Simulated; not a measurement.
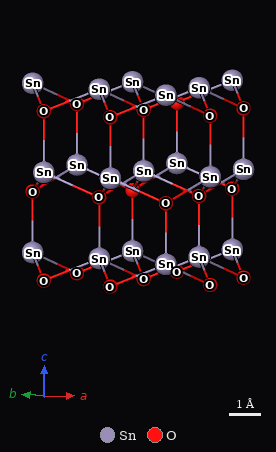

Solid SnO (a generated structure, set up in P6_3mc) (coarse preliminary run), before the relaxation. A ball-and-stick model of the atoms within 5.0 Å of the atom that moves most (axes of the cell of the calculation), seen from a free direction.

Case: Co → Sn on all its sites, cell and atoms relaxed.

Method: DFT PBE, scalar-relativistic, plane waves, PAW.

Input file:
```yaml
crystal:
  lattice:
    - [3.3027895072, 0.0, 0.0]
    - [-1.6513947536, 2.8602996166, 0.0]
    - [0.0, 0.0, 5.5145811002]
  atoms:
    - { symbol: Sn, position: [0.0, 0.0, 0.0071360785] }
    - { symbol: Sn, position: [0.3333333333, 0.6666666667, 0.5071361004] }
    - { symbol: O, position: [0.0, 0.0, 0.3678643005] }
    - { symbol: O, position: [0.3333333333, 0.6666666667, 0.8678645207] }
basis:
  ecutwfc: 420
kpoints:
  mp_grid: { grid: [6, 6, 4] }
hamiltonian:
  xc: pbe
scf:
  occupations: { method: gaussian, width: 0.1 }
output:
  forces: true
  stress: true
  eigenvalues: true
relax:
  adjacent_minimum: "off"
  f_tol: 0.05
  max_steps: 60
  cell: { stress_tol: 0.5 }
```

Command:
```bash
dft run input.yaml --threads 1 --pin off --max-ram 2560MiB --backend cpu --events-out ev --progress --plain --runs-dir out
```

Q: Predict the outcome.

A: Over 20 accepted moves (24 points after the start) the energy falls by 5.039 eV per cell of the calculation. Largest force component: 0.006 eV/Å at the start, 0.0058 eV/Å at the end. Pressure: 68.45 GPa at the start and 0.10 GPa at the end. The SCF was repeated 4 times at an unchanged geometry on a basis and grid sized afresh for the cell, which shifted the energy by 0.436 eV per cell of the calculation at most. The largest moves relative to the cell, 0.10 Å, are those of Sn1, Sn2, O3 and O4. Sn1 goes along −c. Largest moves by element: Sn 0.10 Å, O 0.10 Å. The drawn cell changes as follows: a = b 3.303 → 3.365 Å (+1.9 %), c 5.515 → 8.953 Å (+62.4 %); the volume changes by +68.6 %. Among the contacts that change: Sn1–O3 1.989 → 3.436 Å, Sn1–O4 2.056 → 2.204 Å. Near contacts open: Sn1–O3 (1.99 → 3.44 Å), Sn2–O4 (1.99 → 3.44 Å). Bond angles that change, for instance: Sn1–O4–Sn1 106.9° → 99.5°, O4–Sn1–O4 106.9° → 99.5°. The space group stays P6_3mc (No. 186).

After the run, drawn alike:

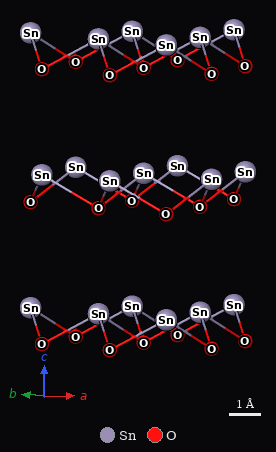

The PBE cell relaxation behind this (4 atoms in its input) took 75 s of wall time on one thread of Arm Neoverse V2, with a peak memory of 0.33 GiB. The host was shared, so the time is rough. The program was a development build.
